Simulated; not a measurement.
System: AlGaN2.

The calculation's input:

```
crystal:
  lattice:
    - [3.1408770487, 0.0, 0.0]
    - [0.0, 3.1408770487, 0.0]
    - [0.0, 0.0, 4.42383794]
  atoms:
    - { symbol: Al, position: [0.5, 0.5, 0.5] }
    - { symbol: Ga, position: [0.0256260368, 0.0, 0.0134144712] }
    - { symbol: "N", position: [0.5, 0.0, 0.73826481] }
    - { symbol: "N", position: [0.0, 0.5, 0.26173519] }
basis:
  ecutwfc: 420
kpoints:
  mp_grid: { grid: [8, 8, 6] }
hamiltonian:
  xc: lda
scf:
  occupations: { method: gaussian, width: 0.05 }
output:
  forces: true
  stress: true
  eigenvalues: true
  write_density: true
  write_potential: true
  elf: true
  volumetric_format: npy
```

Command:

```sh
dft run input.yaml --threads 1 --pin off --max-ram 2560MiB --backend cpu --events-out ev --progress --plain --runs-dir out
```

Below, planes, directions and counts refer to the conventional cell (a = 3.14 Å, b = 3.14 Å, c = 4.42 Å, α = 90.00°, β = 90.00°, γ = 90.00°).

Space group Pm; a structure from a database of computed crystals, not necessarily the ambient phase; changed on purpose from its base cell (all Ga atoms moved -0.100 Å, as atom 2 towards its neighbour atom 3 (N) at 1.951 A); not relaxed (largest force 1.4 eV/Å); computed pressure about −4 GPa in this cell.

These are results of DFT LDA, scalar-relativistic, plane waves, PAW, not measurements.

Question: What will maps of the valence pseudo-density and electron localisation function show?

Answer: Al–N (1.89 Å): ρ is about 0.69 e/Å³ halfway; the ELF peaks at about 0.90 between the atoms; a shared but strongly polarised pair.

Question: Metal or insulator at this level of theory?

Answer: It is gapped, with a Kohn–Sham gap of 2.7 eV at the computed k-points (the band edges may lie off the mesh, which would make the gap smaller).

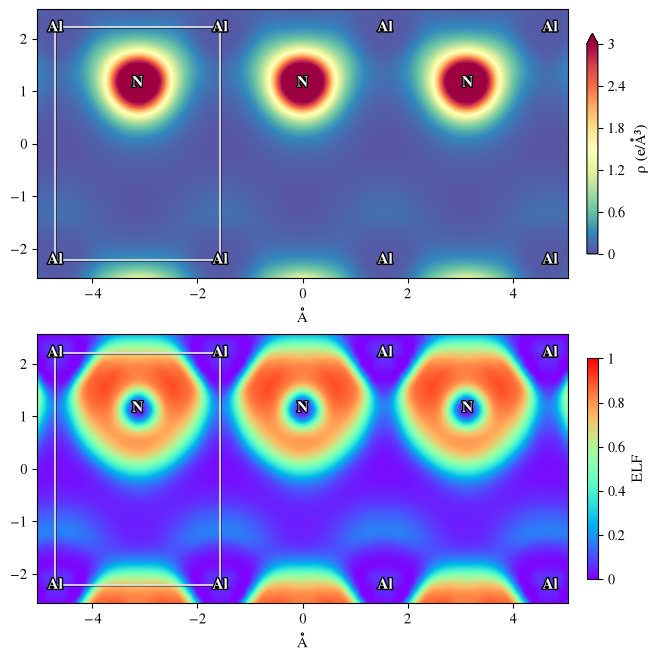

Computed valence pseudo-density and electron localisation function on the (010) plane of the conventional cell, in this order. 

In a PAW calculation such maps are meaningful between the atoms, not at the nuclei.

The LDA single point behind this (4 atoms in its input) needed 14 s of wall time on one thread of AMD EPYC (Zen 3), with a peak memory of 0.41 GiB. The host was shared, so the time is rough. The program was a development build.
